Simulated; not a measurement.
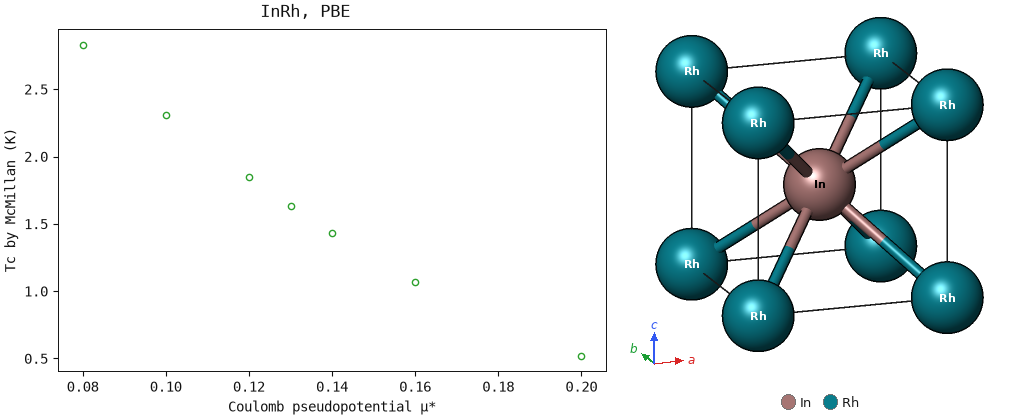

Plotted: Tc by McMillan against Coulomb pseudopotential μ* for InRh, space group Pm-3m (No. 221). The cell is drawn beside the plot.

Cell as given: a = 3.237 Å, b = 3.237 Å, c = 3.237 Å, α = 90.00°, β = 90.00°, γ = 90.00°; 2 atoms.

Method: plane-wave density functional theory, PAW datasets, Methfessel-Paxton smearing 0.2 eV: electron-phonon coupling from a displaced supercell and closed forms of the transition temperature against the Coulomb pseudopotential; spin fluctuations left out. Level: PBE, no spin polarisation.

- PAW set: soft_2
- wave cutoff: 420 eV
- k mesh: 10×10×10
- supercell: (2, 2, 2)
- fine mesh: 20×20×20

**What does the Tc by McMillan do across the range?**

It falls from 2.83 K at Coulomb pseudopotential μ* 0.08 to 0.52 K at 0.20.

**What does the calculation give for the electron-phonon coupling λ?**

0.602.

**What does the calculation give for the logarithmic mean phonon energy?**

8.61 meV.

Limits of the calculation: no spin-orbit coupling, which matters for these elements; not converged in the fine mesh; small supercell, couplings not converged in it.

Timing: the PBE phonon run behind this took 20 s (wall time) on 8 threads of Intel Xeon 6975P-C (Granite Rapids), with a peak memory of 2.3 GiB. Launch command: `dft run input.yaml --threads 8 --pin off --max-ram 15360MiB --backend cpu --events-out ev --progress --plain --runs-dir out`. The host was shared, so the time is rough. The program was a development build.
